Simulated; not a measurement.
Consider TaN.

Input file:

```
crystal:
  lattice:
    - [0.0, 2.1982663156, 2.1982663156]
    - [2.1982663156, 0.0, 2.1982663156]
    - [2.1982663156, 2.1982663156, 0.0]
  atoms:
    - { symbol: Ta, position: [0.5, 0.5, 0.5] }
    - { symbol: "N", position: [0.0, 0.0, 0.0] }
basis:
  ecutwfc: 500
kpoints:
  mp_grid: { grid: [26, 26, 26] }
hamiltonian:
  xc: r2scan
scf:
  occupations: { method: gaussian, width: 0.15 }
output:
  forces: true
  stress: true
  eigenvalues: true
  write_density: true
  write_potential: true
  elf: true
  volumetric_format: npy
```

Run with:

```sh
dft run input.yaml --threads 1 --pin off --max-ram 2560MiB --backend cpu --events-out ev --progress --plain --runs-dir out
```

Below, planes, directions and counts refer to the conventional cell (a = 4.40 Å, b = 4.40 Å, c = 4.40 Å, α = 90.00°, β = 90.00°, γ = 90.00°).

Space group Fm-3m.

Computed with DFT r2SCAN, scalar-relativistic, plane waves, PAW.

Q: What can the converged valence pseudo-density and electron localisation function tell about the bonding?

A: Ta–N (2.20 Å): ρ at the midpoint is about 0.53 e/Å³; the ELF peaks at about 0.80 in the valence shell of N, 0.7 Å from its nucleus, and is about 0.15 at the midpoint; no shared electron pair shows on this line.
Ta–Ta (3.11 Å): ρ is about 0.23 e/Å³ halfway; the ELF is about 0.20 at the midpoint: no shared electron pair shows on this line.

Q: Metal or insulator at this level of theory?

A: It has no gap at the Fermi level in this calculation; for some compounds with open d or f shells that is a failure of the functional, or of the magnetic order tried, and not a property.

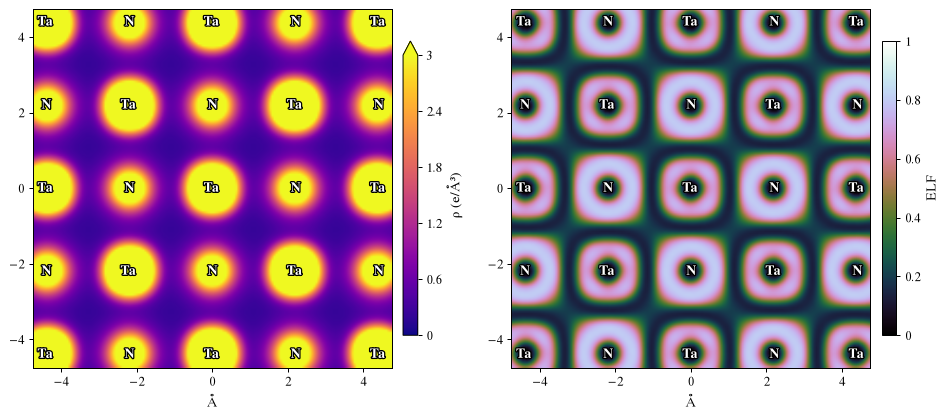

Computed valence pseudo-density and electron localisation function on the (010) plane of the conventional cell, in this order. 

In a PAW calculation such maps are meaningful between the atoms, not at the nuclei.

Cost: the r2SCAN single point behind this (2 atoms in its input) took 23 s of wall time on one thread of Intel Xeon Platinum 8488C (Sapphire Rapids), with a peak memory of 0.55 GiB. The host was shared, and the program was a development build.
